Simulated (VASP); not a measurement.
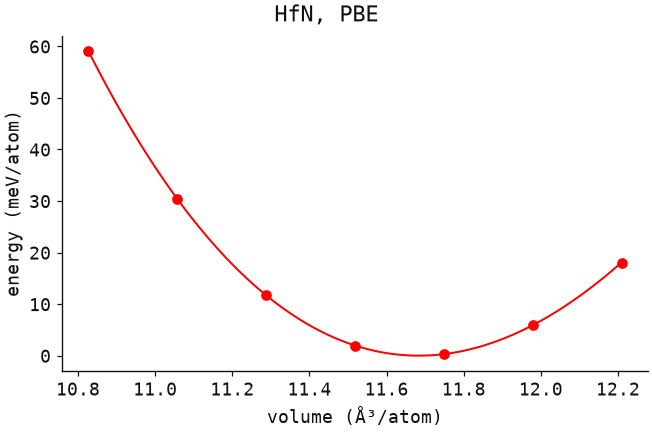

The plot gives the computed energy against volume for HfN, space group P6_3/mmc (No. 194).

Cell as given: a = 3.134 Å, b = 3.134 Å, c = 5.417 Å, α = 90.00°, β = 90.00°, γ = 120.00°; 4 atoms.

How it was computed, with VASP 6.6.1: plane-wave DFT, no spin polarisation; energies at scaled volumes of the given cell, shape and fractions fixed, counted from the fit's minimum, third-order Birch-Murnaghan fit. Level: PBE.

- k mesh: 10×10×5
- occupations: Fermi–Dirac
- smearing width: 0.05 eV
- potentials: VASP PAW PBE potentials, recommended
- wave cutoff: 520 eV

Question: What equilibrium volume and bulk modulus follow from the curve?

Answer: A third-order Birch–Murnaghan fit gives V0 = 11.68 Å³/atom, B0 = 264 GPa and B′ = 4.3.

Keep in mind: the atomic fractions, and in a volume scan the shape, are frozen while scaling, which makes layered, chain and framework solids too stiff.

Wall time of the runs with 4 atoms in the input: PBE single point, 28 s; PBE equation of state (7 runs), 27 s to 3.5 min each. They ran on one MPI rank of Intel Xeon Platinum 8488C (Sapphire Rapids). This isn't a like-for-like benchmark. The hosts were shared, so the times are rough.
